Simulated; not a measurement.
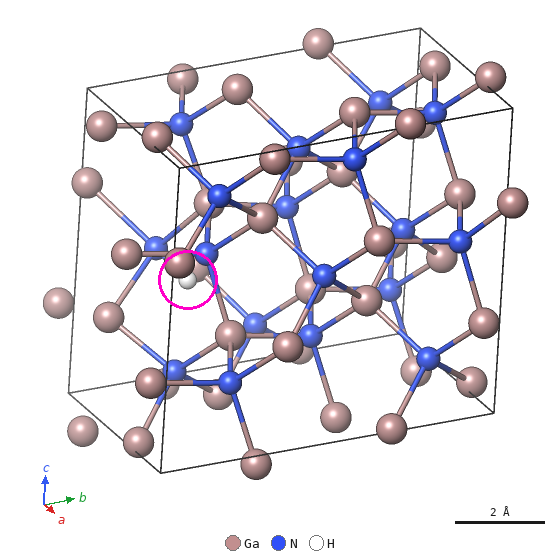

The image is a ball-and-stick drawing of a crystal, viewed slightly off an axis. Atoms at the boundary of the supercell (the box) are drawn once for each face, edge or corner they touch. The host is GaN, in a cell of 36 sites, and the cell carries a charge of +1. A ring marks the defect's site.

Q: What imperfection does the supercell contain?

A: An interstitial hydrogen atom. It is bonded to one N at about 1.0 Å.

The atoms were relaxed in the host's cell with DFT PBE, scalar-relativistic, plane waves, PAW.

Cost: the PBE relaxation behind this took 2.5 min on 4 threads of Intel Xeon Platinum 8124M (Skylake/Cascade Lake). Shared machine; development build.
